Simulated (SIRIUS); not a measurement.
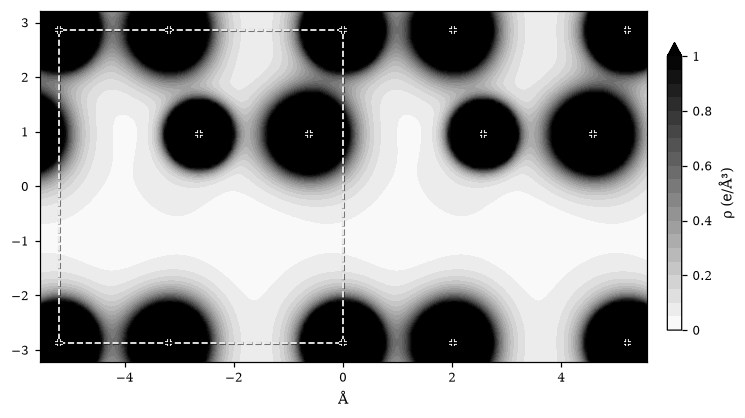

The electron density on a plane through atoms (crosses mark nuclei in the plane).

Theory: Kohn-Sham DFT of a periodic cell, PBEsol, all-electron FP-LAPW (SIRIUS).

Candidates:
A. MgZnO2, a = 3.31 Å, b = 3.31 Å, c = 5.21 Å, α = 90.00°, β = 90.00°, γ = 120.00°. Space group P3m1; a structure from a database of computed crystals, not necessarily the ambient phase.
B. Al, a = 3.18 Å, b = 3.18 Å, c = 3.18 Å, α = 90.00°, β = 90.00°, γ = 90.00°. Space group Im-3m; a structure from a database of computed crystals, not necessarily the ambient phase.
C. In2Se3, a = 6.88 Å, b = 3.98 Å, c = 9.86 Å, α = 90.09°, β = 90.17°, γ = 90.00°. Space group P-1; a structure from a database of computed crystals, not necessarily the ambient phase.

Which candidate gave the map?

Candidate A: MgZnO2 on the (110) plane of the conventional cell, which holds Zn, Mg and O. Mg–O (1.99 Å): ρ at the midpoint is about 0.43 e/Å³. Zn–O (2.01 Å): the density is about 0.55 e/Å³ at the midpoint.

Timing: 3 timed runs behind this (PBEsol single point) took 10 s to 32 min of wall time each, on 1 to 2 threads of Arm Neoverse V2. The hosts were shared with other jobs, which can slow a run.
